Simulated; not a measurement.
System: CaZrF$_{6}$, space group Fm-3m, 8 atoms in the primitive cell, relaxed with r2SCAN.

```cif
data_structure
_symmetry_space_group_name_H-M 'Fm-3m'
_symmetry_Int_Tables_number 225
_cell_length_a 8.5324
_cell_length_b 8.5324
_cell_length_c 8.5324
_cell_angle_alpha 90.000
_cell_angle_beta 90.000
_cell_angle_gamma 90.000
_cell_volume 621.17
loop_
_atom_site_label
_atom_site_type_symbol
_atom_site_symmetry_multiplicity
_atom_site_Wyckoff_symbol
_atom_site_fract_x
_atom_site_fract_y
_atom_site_fract_z
_atom_site_occupancy
Ca1 Ca 4 b 0.50000 0.00000 0.00000 1
Zr1 Zr 4 a 0.00000 0.00000 0.00000 1
F1 F 24 e 0.23611 0.00000 0.00000 1
```

PBE, built-in PAW set, no spin polarisation, no spin-orbit coupling, 6×6×6 k mesh, 420 eV cutoff, Fermi-Dirac smearing of 0.02 eV.

Predict the main features of the density of states.

There is a gap; over the k points computed it is 7.02 eV (direct to within 0.02 eV). Within the window shown, the tallest peak of the filled states lies 0.6 eV under the valence-band top, at about 20 states per eV and cell.

LDA, GGA and most meta-GGA functionals understate gaps. The cell comes from a database of computed structures, and whether it is the stable form of this composition wasn't checked.

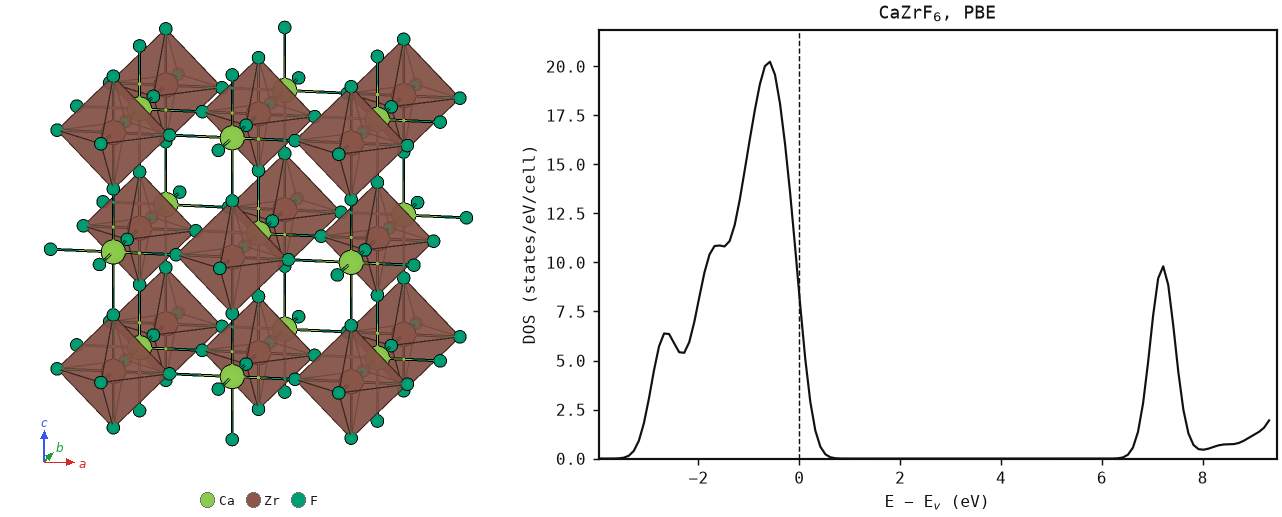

Density of states, beside the structure. Energies are counted from the top of the valence band. The DOS curve is built from the levels of the k mesh with Gaussians 0.55 eV wide, which also blur the band edges; ripples of that width can come from the mesh.

Timing: the PBE band structure behind this (8 atoms in its input) took 6.2 s of wall time on 4 threads of Arm Neoverse N1. Launch command: `dft run input.yaml --threads 4 --pin off --max-ram 5529MiB --backend cpu --events-out ev --progress --plain --runs-dir out`. The host was shared, and the program was a development build.
